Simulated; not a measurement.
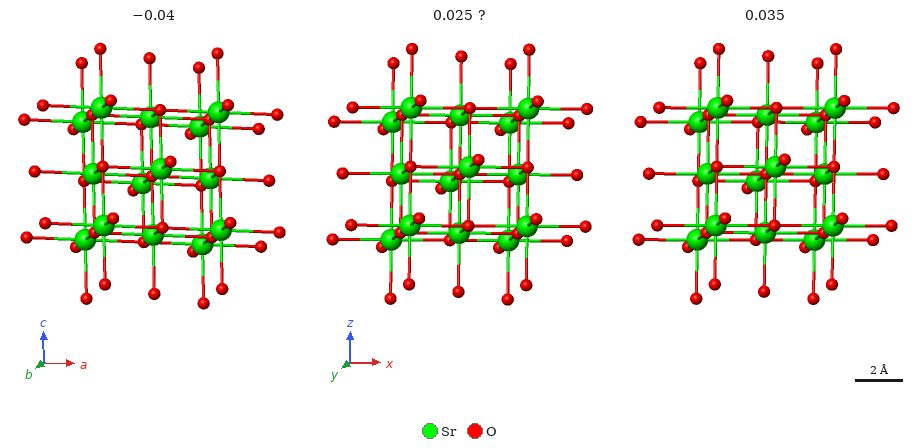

Energy scan for a crystal of SrO (Fm-3m), in which the cell is strained in shear in the xz plane, with the atoms kept at their fractional coordinates. x, y and z are the Cartesian axes of the input. Style: ball-and-stick. Shown: the conventional cell (4 times the calculation's cell), along the b axis, with a slight tilt. Lengths and directions refer to the drawn axes.

These are results of an electronic-structure code, DFT PBEsol, scalar-relativistic, plane waves, PAW, not measurements. Set-up: plane-wave cutoff 420 eV; k-point mesh 8 × 8 × 8; occupations gaussian; smearing width 0.05 eV; no spin polarisation. Energies (free energies at the smearing named) are counted from the cell as listed in its source, which wasn't relaxed.

```json
{"engineering shear strain": "−0.040", "energy change (meV/atom)": "4.60"}
{"engineering shear strain": "−0.020", "energy change (meV/atom)": "1.15"}
{"engineering shear strain": "0.000", "energy change (meV/atom)": "0.00"}
{"engineering shear strain": "0.005", "energy change (meV/atom)": "0.06"}
{"engineering shear strain": "0.010", "energy change (meV/atom)": "0.28"}
{"engineering shear strain": "0.015", "energy change (meV/atom)": "0.64"}
{"engineering shear strain": "0.025", "energy change (meV/atom)": "?"}
{"engineering shear strain": "0.030", "energy change (meV/atom)": "2.59"}
{"engineering shear strain": "0.035", "energy change (meV/atom)": "3.52"}
```

Q: Fill in the missing row.

A: A straight line between the two neighbours gives 1.94 meV/atom. A cubic through the four nearest rows (0.010, 0.015, 0.030, 0.035) gives, with Lagrange weights, (−0.2000)(0.28) + (0.5000)(0.64) + (1.0000)(2.59) + (−0.3000)(3.52) = 1.80 meV/atom. The calculation gives 1.81 meV/atom, so the cubic is 0.01 meV/atom too low and the straight line 0.13 meV/atom too high, as the curve bends upwards here.

The whole profile:

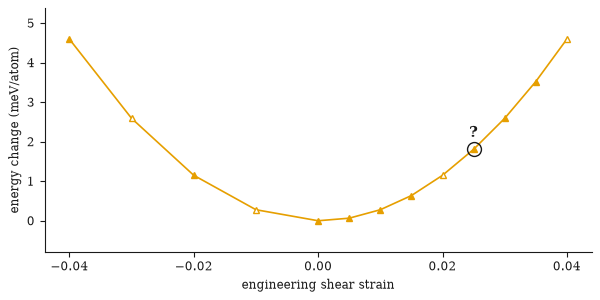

Run times: 9 of the runs behind this (PBEsol single point; inputs of 2 atoms) took 0.77 to 1.9 s of wall time each (median 1.8 s), on one thread (processor not recorded). The program was a development build.
